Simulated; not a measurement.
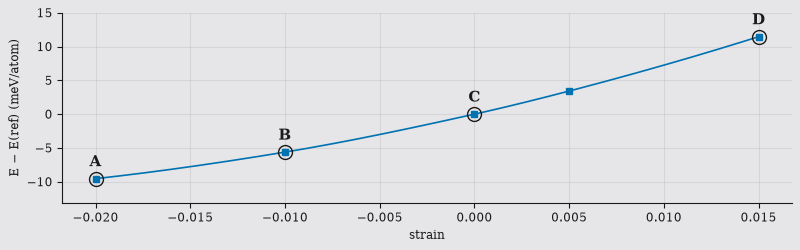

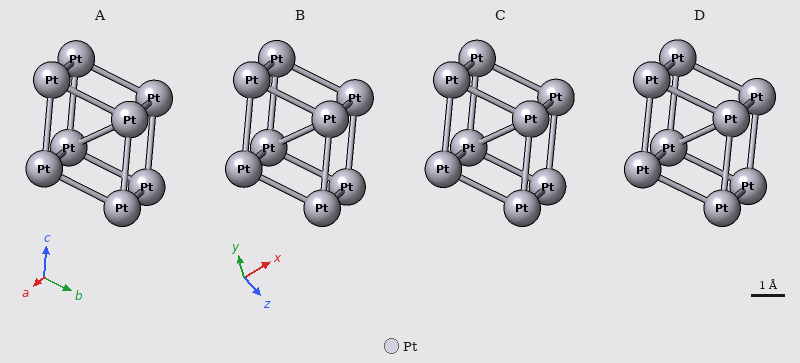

Solid Pt (Im-3m): the cell is strained along x alone, with the atoms kept at their fractional coordinates. x, y and z are the Cartesian axes of the input. The lettered frames are marked on the plot. The picture is a ball-and-stick view of the cell of the calculation, seen slightly off an axis.

Method: DFT r2SCAN, scalar-relativistic, plane waves, PAW. Settings: plane-wave cutoff 500 eV; k-point mesh 22 × 22 × 22; occupations gaussian; smearing width 0.15 eV; no spin polarisation. Energies (free energies at the smearing named) are counted from the cell as listed in its source, which wasn't relaxed.

> Describe the profile.

Of the computed points the lowest is at the strain −0.02, −9.5 meV/atom. The energy is still falling at the end of the range, so the minimum along this coordinate lies there or beyond. The end points stand at −9.5 meV/atom (−0.02) and 11.5 meV/atom (0.015). The unrelaxed reference is under a pressure of −6.5 GPa, which tilts the curve. The distortion takes the space group from Im-3m to I4/mmm. At the strain −0.02 the cell of the drawing goes a 2.744 → 2.726 Å, b 2.744 → 2.726 Å, c 2.744 → 2.726 Å, α 109.5° → 110.6°, β 109.5° → 108.9°, γ 109.5° → 108.9°.

Timing: 5 of the runs behind this (r2SCAN single point) took 10 to 18 s of wall time each (median 11 s), on one thread of Intel Xeon at 2.5 GHz (Skylake/Cascade Lake), where recorded. Launch command of the longest: `dft run input.yaml --threads 1 --pin off --max-ram 2560MiB --backend cpu --events-out ev --progress --plain --runs-dir out`. Some hosts were shared, and the program was a development build.
